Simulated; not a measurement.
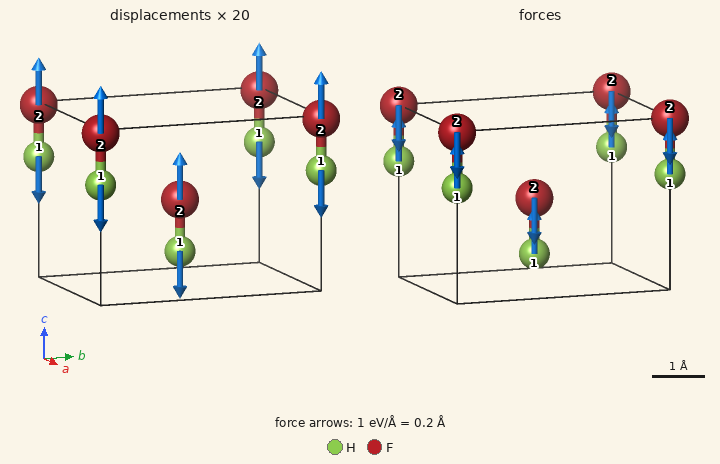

Left: a symmetric starting cell of HF (made from another compound by putting F in place of Cl), with blue arrows for the displacements applied to it (without the part that the change of the cell carries along). Right: the displaced structure with the computed forces. Besides, the cell is strained by −1.8 % along c, −3.5 % along b, −5.7 % along a (volume −10.6 %). A ball-and-stick model of the conventional cell (2 times the calculation's cell), seen slightly off an axis. Lengths and directions refer to the drawn axes.

Computed with DFT PBEsol, scalar-relativistic, plane waves, PAW. (plane-wave cutoff 420 eV; k-point mesh 10 × 10 × 10; occupations gaussian; smearing width 0.02 eV; no spin polarisation)

Question: Where do the forces point?

Answer: Atoms are displaced by 0.05 Å relative to the cell: F2 0.05 Å along +c, H1 0.05 Å along −c. No relaxation follows. The starting cell wasn't computed here and needn't be at equilibrium, so the pressure needn't be due to the change alone. The pressure is −13.1 GPa (not all of it need come from the change, since the unchanged cell can be under pressure at this level too). The principal stresses (compression positive) are −0.1 GPa along a, −2.1 GPa along b, −37.3 GPa along c. The largest forces, 4.6 eV/Å, act on H1 and F2; on F2 it points along −c. The forces point straight back along the displacements (cosine −1.00). Near-neighbour distances before and after: F–H 1.021 → 1.096 Å. The space group stays Imm2 (No. 44).

The PBEsol single point behind this (2 atoms in its input) took 6.2 s (wall time) on one thread (processor not recorded). The command was `dft run input.yaml --threads 1 --pin off --max-ram 1331MiB --backend cpu --events-out ev --progress --plain --runs-dir out`. The program was a development build.
